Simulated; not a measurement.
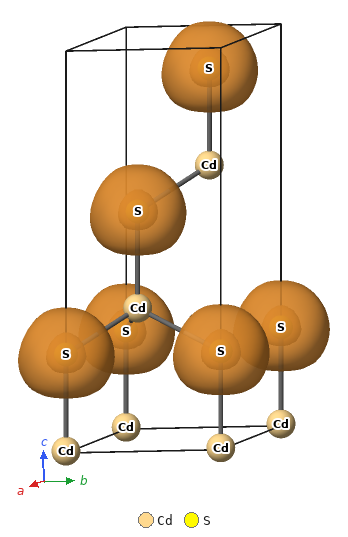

*CdS. Isosurface of the ELF at 0.65 (orange), seen slightly off an axis. Only the valence region is drawn (cores and ρ < 0.01 e/Å³ removed). Sticks mark near contacts.*

Space group R3m; changed on purpose from its base cell (band edges of the strained film's bulk); computed pressure about 2 GPa in this cell.

Level of theory: DFT PBEsol, scalar-relativistic, plane waves, PAW.

In a PAW calculation such maps are meaningful between the atoms, not at the nuclei.

The calculation's input:

```
crystal:
  lattice:
    - [3.9832742416, 2.0e-10, 5.41454e-05]
    - [-1.9916371206, 3.4496166835, -5.41454e-05]
    - [1.9916846952, -1.1498996949, 3.4663298087]
  atoms:
    - { symbol: Cd, position: [-0.0047638038, 0.0047638038, 0.0142882838] }
    - { symbol: S, position: [0.7547638038, 0.2452361962, 0.7357117162] }
basis:
  ecutwfc: 420
kpoints:
  mp_grid: { grid: [9, 9, 8] }
  band_path: { path: [VBM, CBM], npoints: 2 }
hamiltonian:
  xc: pbesol
scf:
  occupations: { method: gaussian, width: 0.02 }
output:
  forces: true
  stress: true
  eigenvalues: true
  write_density: true
  write_potential: true
  elf: true
  volumetric_format: npy
```

Launched as:

```sh
dft run input.yaml --threads 2 --pin off --max-ram 5120MiB --backend cpu --events-out ev --progress --plain --runs-dir out
```

Below, planes, directions and counts refer to the conventional cell (a = 3.98 Å, b = 3.98 Å, c = 10.40 Å, α = 90.00°, β = 90.00°, γ = 120.00°).

> Identify the bonds, lone pairs and shells in this picture.

The ELF exceeds this value in three regions wrapped around S (the valence shell of each), counted in one cell of 6 atoms. Any copies at cell faces, edges or corners count once. Profiles from the grid: Cd–S (2.49 Å): the ELF peaks at about 0.90 in the valence shell of S, 0.8 Å from its nucleus, and is about 0.35 at the midpoint.

> Does the calculation give a band gap?

It is gapped, with a Kohn–Sham gap of 0.93 eV on the k-point mesh, an upper bound to the gap of this method.

Cost: the PBEsol single point behind this (2 atoms in its input) took 5.2 s of wall time on 2 threads of Intel Xeon 6975P-C (Granite Rapids), with a peak memory of 0.51 GiB. The host was shared with other jobs. The program was a development build.
